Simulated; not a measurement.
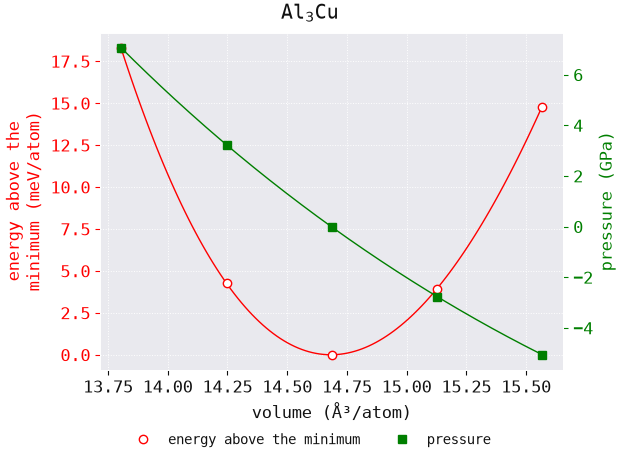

Plotted: energy above the minimum and pressure against volume for Al₃Cu, space group P4/mmm (No. 123).

Cell as given: a = 2.780 Å, b = 2.780 Å, c = 7.603 Å, α = 90.00°, β = 90.00°, γ = 90.00°; 4 atoms.

Method: third-order Birch-Murnaghan fit to density functional energies at scaled volumes of the given relaxed cell, shape and atoms relaxed at each volume (as far as symmetry leaves them free); energies count from the fitted minimum; plane waves with PAW datasets, Γ-centred k mesh. Level: PBEsol, no spin polarisation.

```tsv
setting	value
wave cutoff	420 eV
k mesh	16×16×6
occupations	Gaussian
smearing width	0.1 eV
```

Tabulate the plotted points.

```
volume (Å³/atom)  energy above the minimum (meV/atom)  pressure (GPa)
          13.805                                 18.3            7.06
          14.246                                  4.3            3.23
          14.686                                  0.0           -0.01
          15.127                                  3.9           -2.76
          15.568                                 14.8           -5.06
```

Wall-clock times with 4 atoms in the input, where recorded: PBEsol cell relaxation, 28 s on one thread of Intel Xeon Platinum 8488C (Sapphire Rapids); PBEsol fixed-volume relaxation (4 runs), 30 to 37 s each on one thread of Arm Neoverse V2. This isn't a like-for-like benchmark. The hosts were shared with other jobs. The program was a development build.
